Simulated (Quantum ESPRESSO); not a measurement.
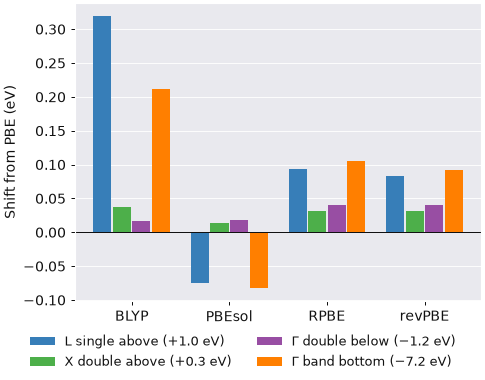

Levels near the Fermi level of fcc Pd, space group Fm-3m, 1 atom in the primitive cell (cubic a = 3.893 Å), a metal, by five methods on one cell, as shifts from PBE. Each level is counted from the Fermi level of its run and named by k point, degeneracy (spin aside) and side; the legend gives its PBE energy; the band bottom is the lowest valence level above the core-like shells.

> Which method departs most from PBE, and how?

BLYP: it moves L single above by +0.32 eV, X double above by +0.04 eV, Γ double below by +0.02 eV and Γ band bottom by +0.21 eV. At these levels the other methods stay within 0.11 eV of PBE.

> How does the occupied bandwidth compare?

The Fermi level lies 6.97 eV (BLYP), 7.18 eV (PBE), 7.26 eV (PBEsol), 7.08 eV (RPBE) and 7.09 eV (revPBE) above the band bottom.

```
method  L single above (eV)  X double above (eV)  Γ double below (eV)  Γ band bottom (eV)
  BLYP                 1.30                 0.31                −1.23               −6.97
   PBE                 0.98                 0.28                −1.25               −7.18
PBEsol                 0.90                 0.29                −1.23               −7.26
  RPBE                 1.07                 0.31                −1.21               −7.08
revPBE                 1.06                 0.31                −1.21               −7.09
```

Settings. BLYP: PseudoDojo 0.4.1 SR PBE standard, 12×12×12 k mesh, 1116 eV cutoff, Fermi-Dirac smearing of 0.05 eV (Quantum ESPRESSO 7.5). PBE: PseudoDojo 0.4.1 SR PBE standard, 16×16×16 k mesh, 1116 eV cutoff, Fermi-Dirac smearing of 0.05 eV (Quantum ESPRESSO 7.5). PBEsol: PseudoDojo 0.4.1 SR PBEsol standard, 18×18×18 k mesh, 1116 eV cutoff, Fermi-Dirac smearing of 0.05 eV (Quantum ESPRESSO 7.5). RPBE: PseudoDojo 0.4.1 SR PBE standard, 12×12×12 k mesh, 1116 eV cutoff, Fermi-Dirac smearing of 0.05 eV (Quantum ESPRESSO). revPBE: PseudoDojo 0.4.1 SR PBE standard, 12×12×12 k mesh, 1116 eV cutoff, Fermi-Dirac smearing of 0.05 eV (Quantum ESPRESSO 7.5). No run carries moments or holds spin-orbit coupling.

BLYP, RPBE and revPBE: the potentials were made for another functional. PBE and PBEsol: with so many states at the Fermi level a magnetic or distorted state may lie lower. The meshes or smearings differ, which moves the Fermi levels.

Wall times: BLYP single point, 17 s; revPBE single point, 18 s; RPBE single point, 18 s; PBEsol single point, 40 s; PBE single point, 73 s. They ran on one thread of Arm Neoverse V1 or Intel Xeon 6975P-C (Granite Rapids). This isn't a like-for-like benchmark. The hosts were shared, so the times are rough.
